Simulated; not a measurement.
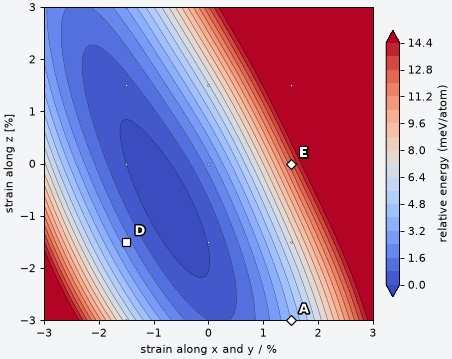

ScAl (Pm-3m, No. 221; 2 atoms in the cell). The cell is strained homogeneously, by one strain along x and y and another along z, with fractional coordinates fixed (x, y and z along the cube axes). First axis: strain along x and y. Second axis: strain along z. Grid: 5 × 5 points. Energies: meV/atom, counted from the lowest grid point. The reference cell is the one listed in the database, not relaxed at this level. All numbers below come from an electronic-structure code, DFT PBEsol, scalar-relativistic, plane waves, PAW. Settings: cutoff 420 eV, k-mesh 14×14×14, gaussian smearing 0.15 eV, no spin polarisation.

In the figure: filled contours, dots at the grid points, one colour for all values above the top of the scale, lettered points. Between grid points the surface is interpolated.

Is A the lowest point of the computed grid?

No. A lies 4.0 meV/atom above the lowest grid point, which is at strain along x and y = −1.5 %, strain along z = 0.0 %.

Rank the lettered points by energy, lowest first.

D (2.0 meV/atom), A (4.0 meV/atom), E (12.4 meV/atom).
